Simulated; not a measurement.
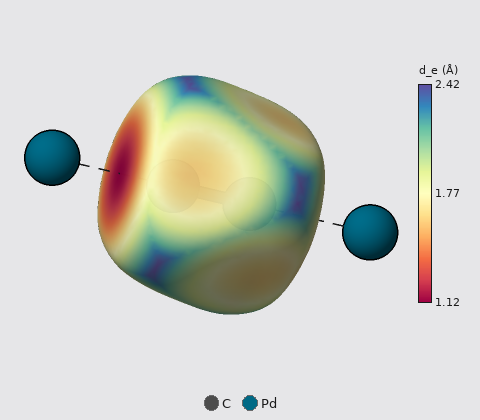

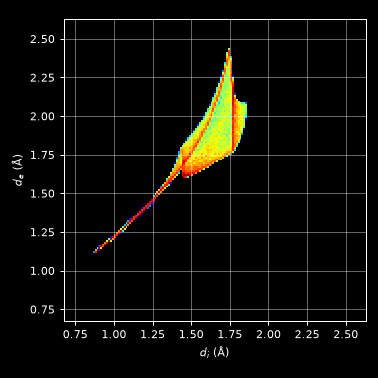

Hirshfeld surface computed for one C2 unit (covalently bonded non-metal atoms) in Rb$_{2}$PdC$_{2}$ in space group P-3m1, coloured by d_e. Dashed lines lead to the closest neighbours outside. The second picture is its fingerprint plot, coloured by area on a logarithmic scale (blue little, red much).

The surface is where the fragment's share of the procrystal density (the sum of the densities of spherically averaged neutral Hartree-Fock atoms) equals one half. d_i and d_e are the distances from the surface to the nearest nucleus inside and outside. From Rb on the atoms have core potentials, so only their outer electrons count.

The cell is taken from coordinates from a relaxation at fixed volume with DFT r2SCAN, scalar-relativistic, plane waves, PAW.

```xyz
5
Lattice="5.2330 0.0000 0.0000 -2.6165 4.5320 0.0000 0.0000 0.0000 5.2443" Properties=species:S:1:pos:R:3 pbc="T T T"
Rb    0.0000    3.0213    1.4910
Rb    2.6165    1.5107    3.7533
Pd    0.0000    0.0000    0.0000
C     0.0000    0.0000    1.9930
C     0.0000    0.0000    3.2513
```

Q: What is the shortest distance from the fragment to an atom outside it?

A: C–Pd, 1.99 Å.

Q: How is the surface shared among contacts (nearest atom inside ··· nearest atom outside)?

A: C···Rb 63 %, C···Pd 37 %. The surface faces 8 neighbours with more than 2 % of its area each: 6 Rb + 2 Pd.

Q: Give the size and shape of the surface.

A: It encloses about 23.2 Å³, has an area of about 41 Å² and a globularity of 0.96 (1 for a sphere).

Q: Where does the fingerprint reach closest to the origin?

A: The smallest d_i + d_e is about 2.0 Å, which belongs to the shortest contact, C···Pd at 1.99 Å; d_e runs from 1.12 to 2.42 Å.

Run time: a run of the r2SCAN fixed-volume relaxation behind this (5 atoms in its input) took 2.6 min of wall time on one thread of Intel Xeon at 2.5 GHz (Skylake/Cascade Lake), with a peak memory of 0.75 GiB. Launch command: `dft run input.yaml --threads 1 --pin off --max-ram 2560MiB --backend cpu --events-out ev --progress --plain --runs-dir out`. The host was shared, so the time is rough. The program was a development build.
